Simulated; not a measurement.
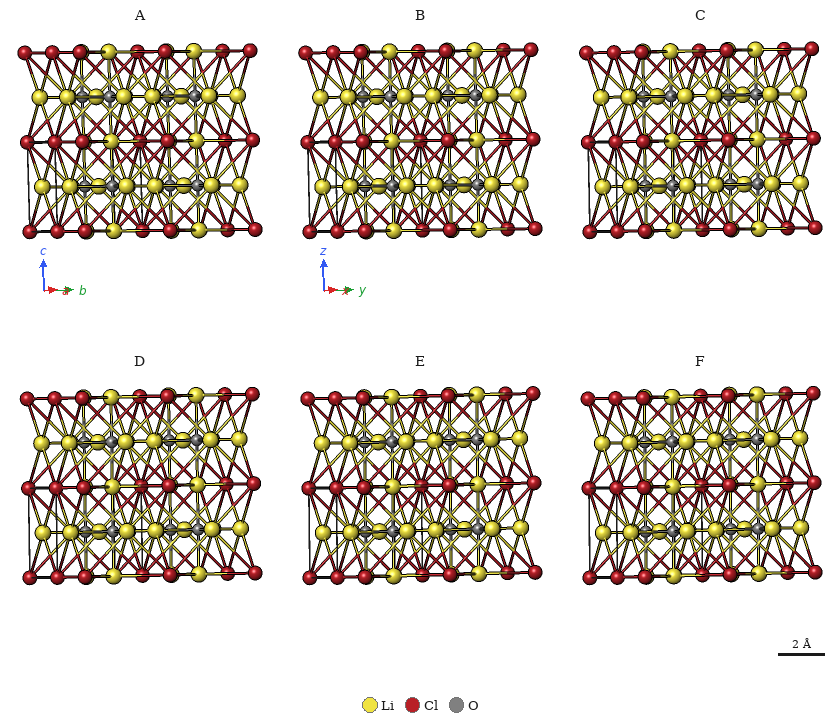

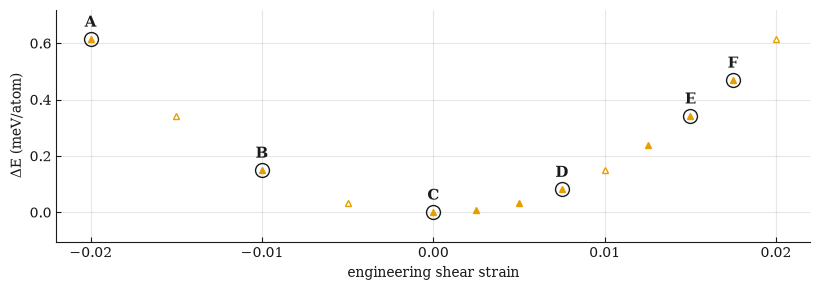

Solid Li3ClO (Pm-3m): the cell is strained in shear in the yz plane, with the atoms kept at their fractional coordinates. x, y and z are the Cartesian axes of the input. The lettered frames are marked on the plot. Hollow markers are points alike by symmetry, not computed again. Style: ball-and-stick. Shown: the cell of the calculation, repeated 2 × 2 × 2 with one cell outlined, along the a axis, with a slight tilt.

Method: DFT PBEsol, scalar-relativistic, plane waves, PAW. Settings: plane-wave cutoff 420 eV; k-point mesh 6 × 6 × 6; occupations gaussian; smearing width 0.05 eV; no spin polarisation. Energies (free energies at the smearing named) are counted from the cell as listed in its source, which wasn't relaxed.

**Describe the profile.**

The lowest computed point lies at the strain 0.00 (0.00 meV/atom). At the ends of the scan the energy is 0.61 meV/atom (−0.02) and 0.61 meV/atom (0.02). The unrelaxed reference is under a pressure of −2.7 GPa. The distortion takes the space group from Pm-3m to Cmmm. At the strain −0.02 the cell of the drawing goes α 90.0° → 91.1°.

The computed points:

| engineering shear strain | ΔE (meV/atom) |
| --- | --- |
| −0.0200 | 0.61 |
| −0.0150 | 0.34 |
| −0.0100 | 0.15 |
| −0.0050 | 0.03 |
| 0.0000 | 0.00 |
| 0.0025 | 0.01 |
| 0.0050 | 0.03 |
| 0.0075 | 0.08 |
| 0.0100 | 0.15 |
| 0.0125 | 0.24 |
| 0.0150 | 0.34 |
| 0.0175 | 0.47 |
| 0.0200 | 0.61 |

Points that are alike by symmetry were computed once.

Time and hardware: 8 of the runs behind this (PBEsol single point; inputs of 5 atoms) needed 2.9 to 6.3 s of wall time each (median 6.2 s), on one thread (processor not recorded). The program was a development build.
